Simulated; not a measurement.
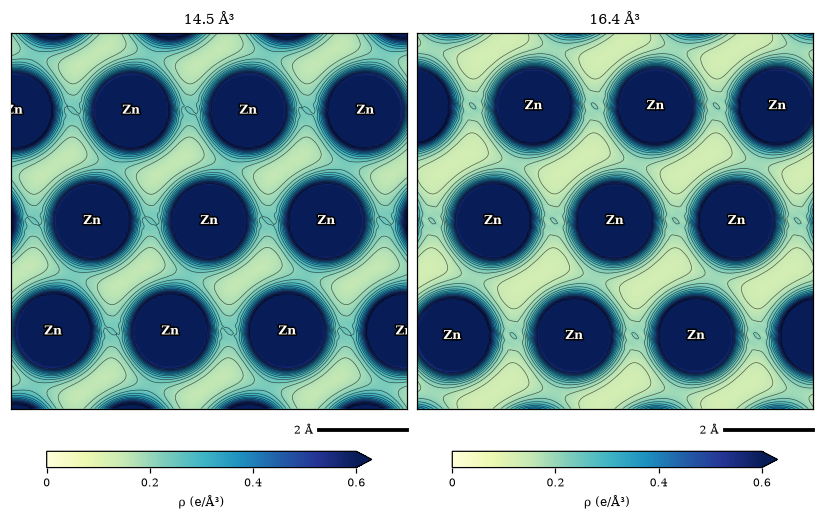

Zn. The valence charge density (pseudo) of cells scaled evenly to different volumes (given per atom above each panel), on the (11̄0) plane of each (indices in the axes of the cell below), at one length scale and on one colour scale.

A structure from a database of computed crystals, not necessarily the ambient phase.

Method: Kohn-Sham DFT of a periodic cell, PBEsol, built-in PAW.

Core electrons are frozen (PAW), and the valence fields are smoothed inside the atomic spheres.

The largest cell:

```
Zn
1.0
    -1.59981    1.59981    1.59981
     1.59981   -1.59981    1.59981
     1.59981    1.59981   -1.59981
Zn
1
Direct
  0.00000 0.00000 0.00000
```

| volume (Å³/atom) | Zn–Zn contact in the plane (Å) | ρ at its midpoint (e/Å³) | pressure (GPa) | 
| --- | --- | --- | --- |
| 14.52 | 2.662 | 0.251 | −1.4 | 
| 15.14 | 2.699 | ? | ? | 
| 16.38 | 2.771 | 0.221 | −7.7 | 

### What values belong in the row with question marks?

Over the known rows ln ρ falls by 1.17 per Å of Zn–Zn distance (the line through the two), which gives 0.240 e/Å³ at 2.699 Å; the calculation gives 0.239 e/Å³. For the pressure, a straight line in volume between the neighbouring rows gives −3.5 GPa; the calculation gives −4.1, lower because pressure rises ever faster on compression.

Run times: 3 timed runs behind this (PBEsol single point) took 1.9 to 2 s of wall time each, on one thread of Intel Xeon at 2.3 GHz. Launch command: `dft run input.yaml --threads 1 --pin off --max-ram 3584MiB --backend cpu --events-out ev --progress --plain --runs-dir out`. The hosts were shared, so the times are rough. The program was a development build.
